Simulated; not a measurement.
Ge (4 atoms in the cell), run with an electronic-structure code.

```
crystal:
  lattice:
    - [4.1153547221, -0.0009194447, -0.0048770547]
    - [-2.0584736236, 3.547843805, 0.0197485818]
    - [-0.0080512411, 0.0329968898, 6.7965673631]
  atoms:
    - { symbol: Ge, position: [0.6174370314, 0.3265193744, 0.07507664] }
    - { symbol: Ge, position: [0.3818971093, 0.6979895028, 0.5857776485] }
    - { symbol: Ge, position: [0.6533475112, 0.2582757994, 0.40394411] }
    - { symbol: Ge, position: [0.3473158466, 0.7172153233, 0.9352016015] }
basis:
  ecutwfc: 420
kpoints:
  mp_grid: { grid: [10, 10, 6] }
hamiltonian:
  xc: pbe
scf:
  occupations: { method: fixed }
  max_iter: 100
output:
  forces: true
  eigenvalues: true
  stress: true
```

Run as:
```bash
dft run input.yaml --threads 1 --pin off --max-ram 1331MiB --backend cpu --events-out ev --progress --plain --runs-dir out
```

> What does the convergence history look like?

It converged, after 7 iterations. The residual falls at every step. The input holds an odd setting (fixed occupations whatever the gap). The SCF closed, but its energy differs from that of a run with usual settings by more than 1 meV per atom.

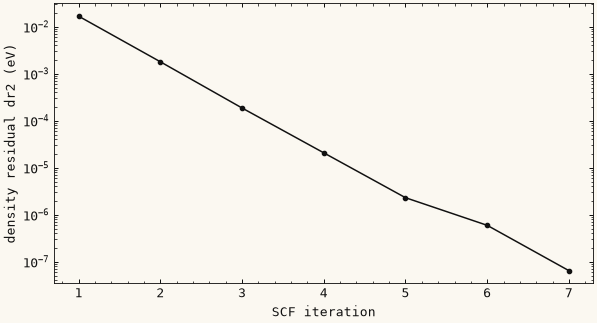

SCF iterations of a calculation: density residual dr2. The starting density is a sum of atomic densities corrected by a trained network.

Of two timed runs behind this (inputs of 4 atoms), the shorter took 32 s of wall time and the longer 42 s, on one thread (processor not recorded). Of these: PBE single point, 32 s. The program was a development build.
